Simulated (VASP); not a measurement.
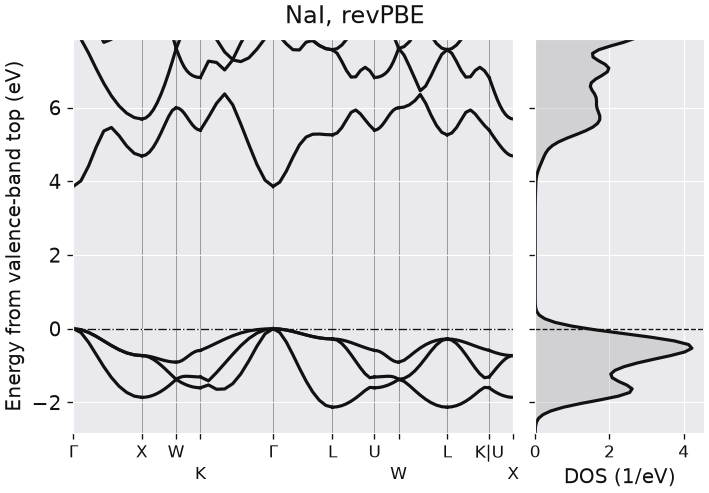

Band structure and density of states. Energies are counted from the top of the valence band. The DOS curve is built from the levels of the k mesh with Gaussians 0.55 eV wide, which also blur the band edges; ripples of that width can come from the mesh.

Q: Which Bravais lattice do the labels of the path belong to?

A: A face-centred cubic lattice: the path Γ–X–W–K–Γ–L–U–W–L–K|U–X runs through the special points of its Brillouin zone.

Input of the run:

POSCAR:
```
NaI
1.0
    0.0000000000      3.2364000000      3.2364000000
    3.2364000000      0.0000000000      3.2364000000
    3.2364000000      3.2364000000      0.0000000000
I Na
1 1
Direct
    0.5000000000      0.5000000000      0.5000000000
    0.0000000000      0.0000000000      0.0000000000
```

INCAR.step1:
```
SYSTEM = NaI
PREC = Accurate
ENCUT = 520
EDIFF = 1E-6
ISMEAR = -1
SIGMA = 0.05
LREAL = .FALSE.
LASPH = .TRUE.
NELM = 100
ALGO = Fast
ISIF = 2
LWAVE = .FALSE.
LCHARG = .TRUE.
GGA = RE
NBANDS = 14
```

KPOINTS.step1:
```
Automatic mesh
0
G
  7 7 7
  0 0 0
```

INCAR.step2:
```
SYSTEM = NaI
PREC = Accurate
ENCUT = 520
EDIFF = 1E-6
ISMEAR = 0
SIGMA = 0.05
LREAL = .FALSE.
LASPH = .TRUE.
NELM = 100
ALGO = Fast
ISIF = 2
LWAVE = .FALSE.
LCHARG = .FALSE.
GGA = RE
NBANDS = 14
ICHARG = 11
```

KPOINTS.step2:
```
path GXWKGLUWLK,UX
10
line-mode
reciprocal
 0.0000000000  0.0000000000  0.0000000000  G
 0.5000000000  0.0000000000  0.5000000000  X

 0.5000000000  0.0000000000  0.5000000000  X
 0.5000000000  0.2500000000  0.7500000000  W

 0.5000000000  0.2500000000  0.7500000000  W
 0.3750000000  0.3750000000  0.7500000000  K

 0.3750000000  0.3750000000  0.7500000000  K
 0.0000000000  0.0000000000  0.0000000000  G

 0.0000000000  0.0000000000  0.0000000000  G
 0.5000000000  0.5000000000  0.5000000000  L

 0.5000000000  0.5000000000  0.5000000000  L
 0.6250000000  0.2500000000  0.6250000000  U

 0.6250000000  0.2500000000  0.6250000000  U
 0.5000000000  0.2500000000  0.7500000000  W

 0.5000000000  0.2500000000  0.7500000000  W
 0.5000000000  0.5000000000  0.5000000000  L

 0.5000000000  0.5000000000  0.5000000000  L
 0.3750000000  0.3750000000  0.7500000000  K

 0.6250000000  0.2500000000  0.6250000000  U
 0.5000000000  0.0000000000  0.5000000000  X
```

System: rocksalt NaI, space group Fm-3m (No. 225), 2 atoms in the primitive cell.

Method: revPBE, VASP PAW PBE potentials, release 64 (I, Na_pv), no spin polarisation, no spin-orbit coupling, 7×7×7 k mesh, 520 eV cutoff (VASP).

Q: What does the band structure say about the gap?

A: A wide-gap semiconductor or insulator. The gap along this path is 3.86 eV and direct: both edges lie at Γ.

Q: Where is the tallest peak of the filled states in the window?

A: Within the window shown, the tallest peak of the filled states lies 0.5 eV under the valence-band top, at about 4.2 states per eV and cell.

Q: How many bands meet at the valence-band top?

A: Three bands meet at the valence-band top at Γ: it is triply degenerate (spin aside).

The PAW data sets were made with another functional. Spin-orbit coupling is left out, which matters for I. LDA, GGA and most meta-GGA functionals understate gaps.

The revPBE band structure behind this (2 atoms in its input) took 54 s of wall time on one MPI rank of AMD EPYC 9R45 (Zen 5). Launch command: `mpirun -np 1 vasp_std > vasp.out`. The host was shared with other jobs.
